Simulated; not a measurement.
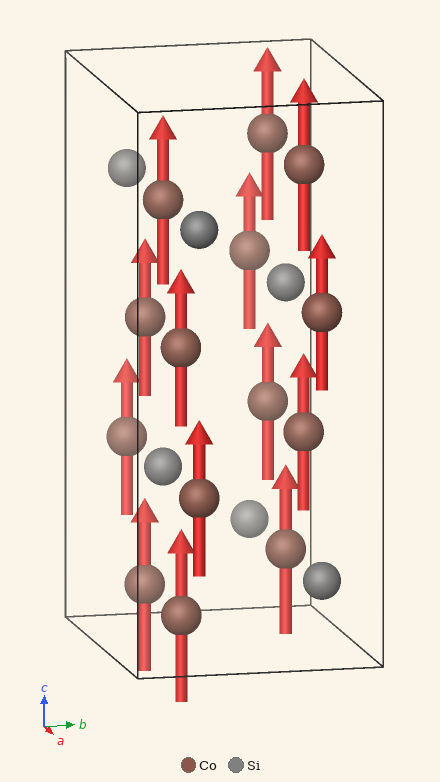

This spheres-only model is shown slightly off an axis. The parallelepiped is the simulation cell. Arrows are the site magnetic moments above 0.25 μB (those induced on non-metal atoms are left out); longer means larger, and red and blue are up and down (without spin-orbit coupling the axis itself is arbitrary).

This is the state reached for Co3Si. Level of theory and settings: DFT PBE, scalar-relativistic, plane waves, PAW, a 420 eV plane-wave basis, an 8×10×5 k-point grid, Gaussian smearing of 0.15 eV, collinear spins.

> Characterise the magnetic order.

Ferromagnetic (within this cell). Site moments: 12 Co +0.9 to +1.3 μB. The net spin moment of the whole cell is 12.2 μB, including what lies between the atoms and on sites without an arrow.

Source of the structure: a structure listed in the Materials Project. The cell was then strained or its atoms displaced on purpose. A calculation with the program used it as input.

At this level of theory the cell isn't at rest (stretched, at -6 GPa and force components up to 1.0 eV/Å), so its distances can differ from those at equilibrium, the more so the softer the solid, and its magnetic state may change on relaxation.

Run time: the PBE single point behind this (16 atoms in its input) took 2.5 min of wall time on 2 threads of AMD EPYC 9R45 (Zen 5), with a peak memory of 3 GiB. Launch command: `dft run input.yaml --threads 2 --pin off --max-ram 5120MiB --backend cpu --events-out ev --progress --plain --runs-dir out`. The host was shared, so the time is rough. The program was a development build.
